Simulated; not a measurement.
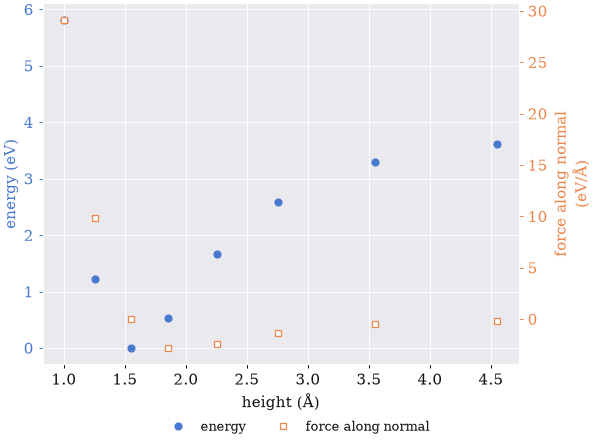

The picture above shows the energy and force along normal against height for F lifted off a slab of content Nb₄N₄.

Cell as given: a = 3.098 Å, b = 3.098 Å, c = 25.571 Å, α = 90.00°, β = 90.00°, γ = 90.00°; 9 atoms.

How it was computed, with an electronic-structure code: energy and normal force of an adatom against its height over the highest atom of the given rigid slab, above the lowest point of a coarse grid of places, energies count from that point, plane waves with PAW datasets, Γ-centred k mesh. Level: PBEsol, no spin polarisation.

- wave cutoff: 420 eV
- k mesh: 9×9×1
- occupations: Gaussian
- smearing width: 0.1 eV
- boundary: dipole corrected
- adsorbate: F

Tabulate the plotted points.

```csv
height (Å),energy (eV),force along normal (eV/Å)
1.002,5.816,29.1
1.252,1.223,9.9
1.552,0.000,0.0
1.852,0.536,-2.8
2.252,1.665,-2.4
2.752,2.590,-1.4
3.552,3.286,-0.5
4.552,3.607,-0.2
```

Limits of the calculation: atoms far too close; no spin polarisation, a magnetic state may lie lower; without spin the lifted atom lies too high; xc potential rough in thin density.

Wall time of the runs with 9 atoms in the input: PBEsol single point (7 runs), 27 to 87 s each; PBEsol relaxation, 2.7 min. They ran on 2 threads of Arm Neoverse N1. This isn't a like-for-like benchmark. The hosts were shared with other jobs. The program was a development build.
